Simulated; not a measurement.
The coordinates of a crystal:

```xyz
20
Lattice="11.3160 0.0000 0.0000 0.0000 3.9709 0.0000 0.0000 0.0000 11.1780" Properties=species:S:1:pos:R:3 pbc="T T T"
Bi    5.4700    0.9927    3.6419
Bi    0.1880    2.9782    9.2309
Bi   11.1280    0.9927    1.9471
Bi    5.8460    2.9782    7.5361
Bi    3.8552    2.9782    0.3833
Bi    1.8028    0.9927    5.9723
Bi    9.5132    2.9782    5.2057
Bi    7.4608    0.9927   10.7947
S     3.2296    0.9927    2.1696
S     2.4284    2.9782    7.7586
S     8.8876    0.9927    3.4194
S     8.0864    2.9782    9.0084
S     6.2238    2.9782    1.4353
S    10.7502    0.9927    7.0243
S     0.5658    2.9782    4.1537
S     5.0922    0.9927    9.7427
S     4.2503    2.9782    4.9440
S     1.4077    0.9927   10.5330
S     9.9083    2.9782    0.6450
S     7.0657    0.9927    6.2340
```

Q: What crystal do these data define?

A: The solid is Bi$_{2}$S$_{3}$. It is primitive orthorhombic, space group Pnma (No. 62). Atoms per cell: 20 (8 Bi, 12 S). Within bonding distance, the neighbour counts come to Bi 5 to 6 (mean 5.5) and S 3 to 5 (mean 3.7).

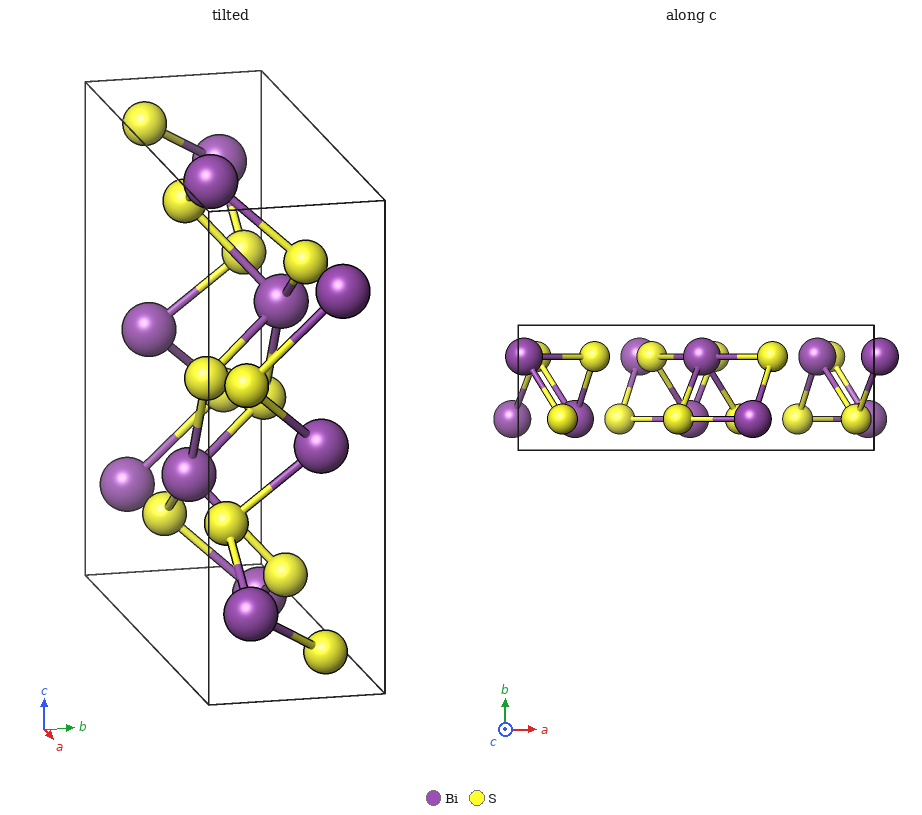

Structure drawing (ball-and-stick), viewed slightly off an axis and along the c axis. Atoms at the boundary of the conventional unit cell (the box) are drawn once for each face, edge or corner they touch.

The cell started as a structure as deposited in the Crystallography Open Database. Earlier steps of the study may have refined or changed the cell and positions. It went into a calculation with the program.

Cost: the run behind this (20 atoms in its input) took 95 s (wall time) on 2 threads of Arm Neoverse N1, with a peak memory of 1.4 GiB. Command: `dft run input.yaml --threads 2 --pin off --max-ram 5120MiB --backend cpu --events-out ev --progress --plain --runs-dir out`. The host was shared, and the program was a development build.
